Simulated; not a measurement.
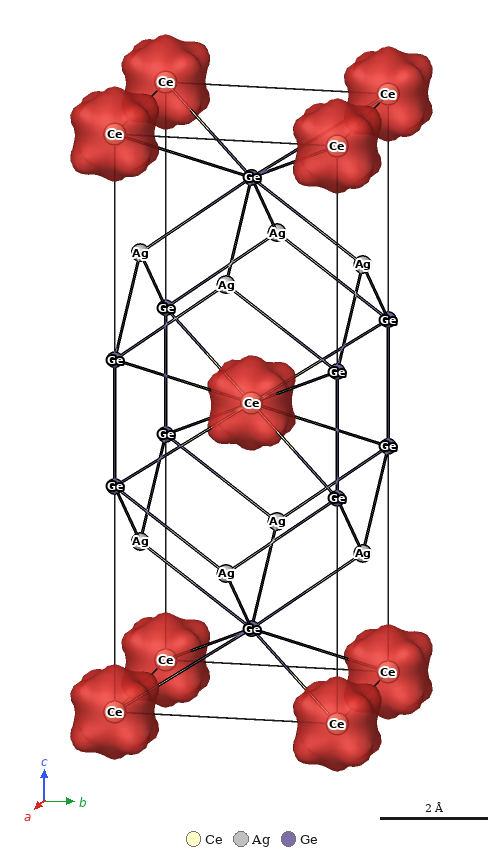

Figure 1: CeAg$_{2}$Ge$_{2}$. Isosurface of the spin density (up minus down) at +0.06 e/Å³ (red), seen slightly off an axis. Sticks mark near contacts.

Space group I4/mmm; the SCF solution may not be the lowest one; no Hubbard U on the f states and no spin–orbit coupling; spin-polarised.

All numbers below come from Kohn-Sham DFT of a periodic cell, PBE, built-in PAW.

The density is the valence pseudo-density of a PAW calculation; it isn't the true density close to the nuclei.

Describe the spin distribution.

The largest spin moments sit on Ce: +0.9 μB (×2) in one cell of 10 atoms: parallel main moments, as the calculation's own cell holds one site of this kind. The cell of the calculation (5 atoms) carries 0.9 μB of net spin moment.

Time and hardware: the PBE cell relaxation behind this (5 atoms in its input) took 4.3 min of wall time on 2 threads of AMD EPYC 7R43 (Zen 3), with a peak memory of 0.91 GiB. The host was shared, so the time is rough. The program was a development build.
